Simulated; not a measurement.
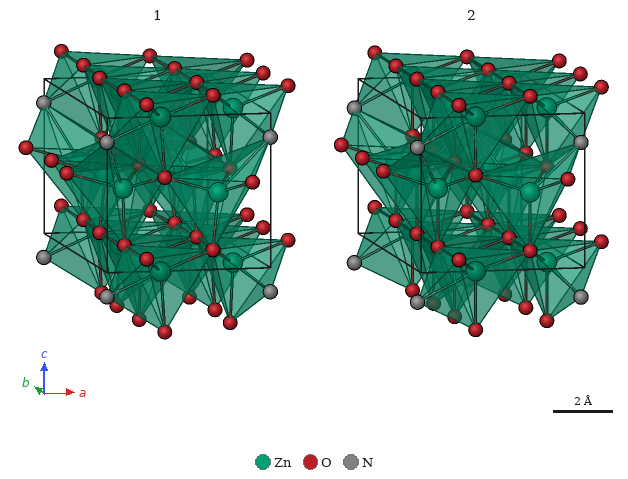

Two geometries of a defect cell of composition Zn6NO6, drawn at one scale. One is the start of a relaxation, the other its converged end. The picture is a polyhedral view of the larger cell on standard axes (2 times the calculation's cell), seen slightly off an axis.

Level of theory: DFT PBE, scalar-relativistic, plane waves, PAW. Set-up: plane-wave cutoff 420 eV; k-point mesh 3 × 3 × 3; occupations gaussian; smearing width 0.02 eV; collinear spin; atoms relaxed in a fixed cell; force threshold 0.02 eV/Å; at most 60 steps.

Which of the two is the end point?

Structure 1 is the relaxed one. Case: N interstitial, charge +0, atoms relaxed. Over 4 geometry steps the energy falls by 0.711 eV per cell of the calculation. Largest force component: 1.8 eV/Å at the start, 0.017 eV/Å at the end. The largest move is that of the N atom, 0.21 Å along [2 0 3]. By element the largest moves are N 0.21 Å, O 0.15 Å, Zn 0.09 Å. The lattice vectors keep their values. Some distances before and after: N–Zn 2.256 → 2.041 Å, N–Zn 2.415 → 2.569 Å, O–Zn 2.007 → 2.079 Å, O–Zn 1.999 → 1.937 Å. Among the angles between lasting bonds that change: O–Zn–O 110.3° → 121.6°, O–Zn–N 61.3° → 70.5°, O–Zn–N 61.6° → 70.5°.

Limits of the set-up: the periodic images lie only 5.3 Å apart, so the values are limited by the cell's size.

Time and hardware: a run of the PBE relaxation behind this (13 atoms in its input) took 54 s (wall time) on 4 threads of Arm Neoverse V2, with a peak memory of 0.64 GiB. Command: `dft run input.yaml --threads 4 --pin off --max-ram 8192MiB --backend cpu --events-out ev --progress --plain --runs-dir out`. The host was shared, and the program was a development build.
